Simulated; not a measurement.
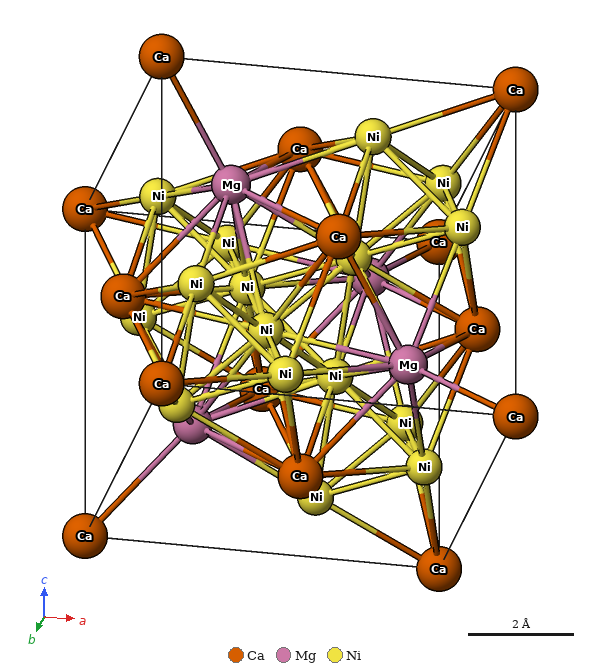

Structure drawing (ball-and-stick), viewed from a general direction. Lines trace the edges of the conventional unit cell. Cell: a = 6.944 Å, b = 6.944 Å, c = 6.944 Å, α = 90.00°, β = 90.00°, γ = 90.00°.

Caption:

This is CaMgNi4. The space group is F-43m (No. 216); the lattice is face-centred cubic. Cell content: 4 Ca, 4 Mg, 16 Ni, that is 4 formula units. Ca is coordinated by twelve Ni and four Mg (about 2.9 Å to Ni, 3.0 Å to Mg). Mg is surrounded by twelve Ni and four Ca (about 2.9 Å to Ni, 3.0 Å to Ca). The neighbours of Ni are six Ni, three Mg and three Ca (about 2.5 Å to Ni, 2.9 Å to Mg, 2.9 Å to Ca). The bonds build a three-dimensional framework.

Its origin is a structure listed in the Materials Project. Earlier steps of the study may have refined or changed the cell and positions. The program was used for an electronic-structure calculation on it.

Timing: the r2SCAN single point behind this (6 atoms in its input) took 20 s of wall time on one thread of AMD EPYC 9R45 (Zen 5), with a peak memory of 0.67 GiB. The host was shared with other jobs. The program was a development build.
